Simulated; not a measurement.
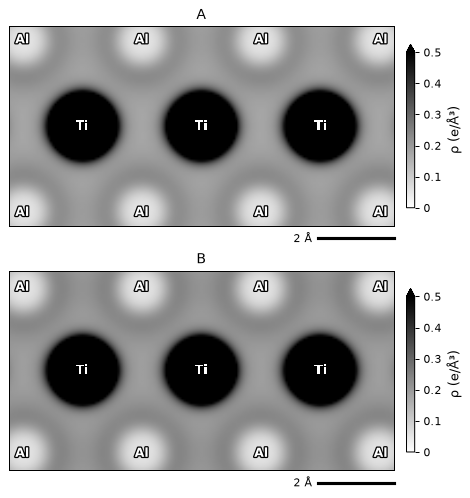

TiAl. The valence electron density of two cells that differ in size and shape, on the (110) plane of each (indices in the axes of the calculation cell), at one length scale and on one colour scale: A has 16.2 Å³ an atom and B 15.1.

Computed with DFT PBEsol, scalar-relativistic, plane waves, PAW.

Core electrons are frozen (PAW), and the valence fields are smoothed inside the atomic spheres.

The larger cell:

```yaml
crystal:
  lattice:
    - [2.92473, 0.00000, 0.00000]
    - [0.00000, 3.50324, 0.00000]
    - [0.00000, 0.00000, 3.15608]
  atoms:
    - { symbol: Ti, position: [0.00000, 0.00000, 0.00000] }
    - { symbol: Al, position: [0.50000, 0.50000, 0.50000] }
```

The smaller cell: a = 2.925 Å, b = 3.272 Å, c = 3.156 Å, α = 90.00°, β = 90.00°, γ = 90.00°.

> What does the compression do to the bonding and the properties?

From the larger cell to the smaller, the shortest Ti–Al contact goes from 2.77 to 2.70 Å, and the density at its midpoint from 0.2 to 0.22 e/Å³; the pressure goes from −2.8 to 5 GPa.

PAW datasets: the set soft_1.

Cost: of two timed runs behind this (PBEsol single point; inputs of 2 atoms), the shorter took 17 s of wall time and the longer 19 s, on one thread of Arm Neoverse V1. Launch command: `dft run input.yaml --threads 1 --pin off --max-ram 2048MiB --backend cpu --events-out ev --progress --plain --runs-dir out`. The hosts were shared, and the program was a development build.
